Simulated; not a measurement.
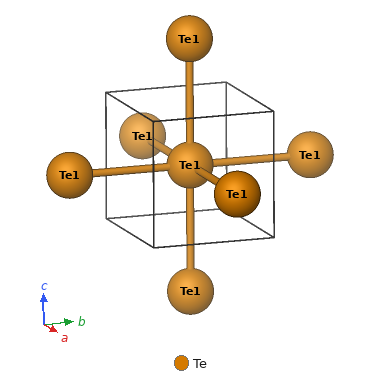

The system is Te (R-3m, No. 166; 1 atom in the cell); the picture shows the reference structure. 
- The energy is mapped over two homogeneous strains (x along [1 0 0], y along [1 2 0], z along [0 0 1] of the conventional cell).
- First axis: engineering shear strain xz. Second axis: normal strain along z.
- Nothing is relaxed (symmetry fixes all fractional coordinates).
- Grid: 7 × 7 points; 28 points were computed and 21 follow by symmetry.
- Points are written as (first, second).
- Energies: meV/atom, counted from the lowest grid point.
- Method: DFT PBE, scalar-relativistic, plane waves, PAW. Settings: cutoff 420 eV, k-mesh 15×15×15, gaussian smearing 0.15 eV, no spin polarisation.

Its coordinates:

```yaml
crystal:
  lattice:
    - [2.27488, 1.31340, 1.82444]
    - [-2.27488, 1.31340, 1.82444]
    - [0.00000, -2.62680, 1.82444]
  atoms:
    - { symbol: Te, position: [0.50000, 0.50000, 0.50000] }
```

Range: engineering shear strain xz from −14.0 to 14.0 %; normal strain along z from −7.00 to 7.00 %.

> What landscape does the calculation give?

The lowest grid point is at (0.0 %, 0.00 %). It is the only kind of minimum in the scanned range. The highest grid point, (−14.0 %, −7.00 %), lies 93 meV/atom above the lowest. Round the minimum the two coordinates are nearly uncoupled.

```
normal strain along z ↓, engineering shear strain xz →  −14.0  −9.3  −4.7  0.0  4.7  9.3  14.0
                                                  7.00     55    39    28   24   28   39    55
                                                  4.67     46    28    15   10   15   28    46
                                                  2.33     43    23     8    2    8   23    43
                                                  0.00     46    23     6    0    6   23    46
                                                 −2.33     55    29    10    3   10   29    55
                                                 −4.67     71    41    20   13   20   41    71
                                                 −7.00     93    60    37   28   37   60    93
```

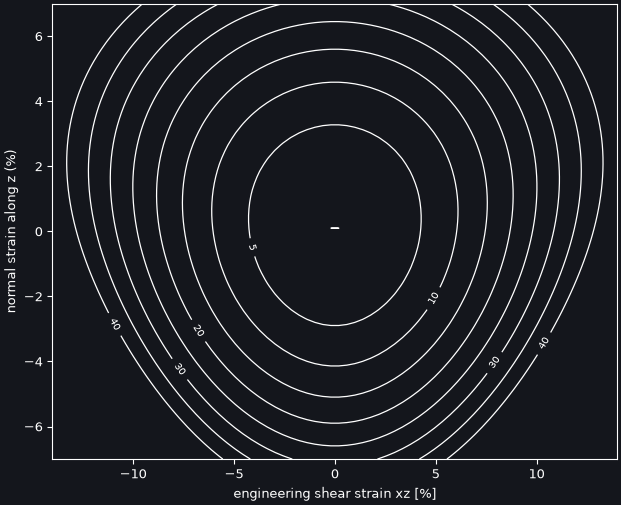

In the figure: contour lines labelled in meV/atom (none above 40). Between grid points the surface is interpolated.

Each point was launched as `dft run input.yaml --threads 1 --pin off --max-ram 2048MiB --backend cpu --events-out ev --progress --plain --runs-dir out`. Time for the 28 points that were run: 11 min on 1 thread of Arm Neoverse V2 (shared host).
